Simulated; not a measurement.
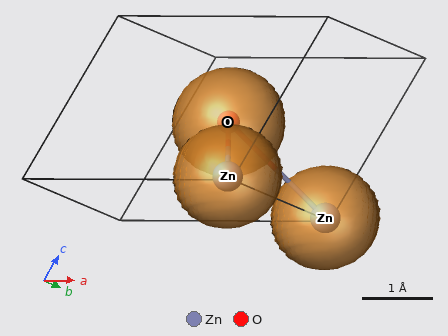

Figure 1: ZnO. Isosurface of the valence pseudo-density at 0.8 e/Å³ (orange), seen at an oblique angle. Sticks mark near contacts.

Space group P1; a cell that goes back to a database of computed crystals (as listed there, or changed since), not necessarily the ambient phase; computed pressure about −13 GPa in this cell.

All numbers below come from an electronic-structure code, Kohn-Sham DFT of a periodic cell, HSE06 form with a typed share of exact exchange, built-in PAW.

```
Zn O
1.0
     2.12371    2.15640   -0.07429
    -0.07796    2.16006    2.18026
     2.15978   -0.11036    2.21267
Zn O
1 1
Cartesian
  2.0369 4.2341 2.1113
  2.1116 2.1854 2.1540
```

Question: Which contacts does the surface bridge?

Answer: At this value the density breaks into separate islands; it holds about 75 % of the electrons treated as valence. It bridges none of the near contacts. It is pinched off along the sampled Zn–O (2.05 Å), Zn–O (2.17 Å) and Zn–O (2.23 Å) contacts. On the grid the lowest density along these lines, outside the cores, is 0.49 e/Å³ (Zn–O, 2.05 Å), 0.37 e/Å³ (Zn–O, 2.17 Å) and 0.33 e/Å³ (Zn–O, 2.23 Å).

Question: Metal or insulator at this level of theory?

Answer: It is gapped, with a Kohn–Sham gap of 2.1 eV at the computed k-points (the band edges may lie off the mesh, which would make the gap smaller).

Run time: a run of the calculation behind this (2 atoms in its input) needed 21 s of wall time on 2 threads of Arm Neoverse V1, with a peak memory of 0.75 GiB. The command was `dft run input.yaml --threads 2 --pin off --max-ram 5632MiB --backend cpu --events-out ev --progress --plain --runs-dir out`. The host was shared, and the program was a development build.
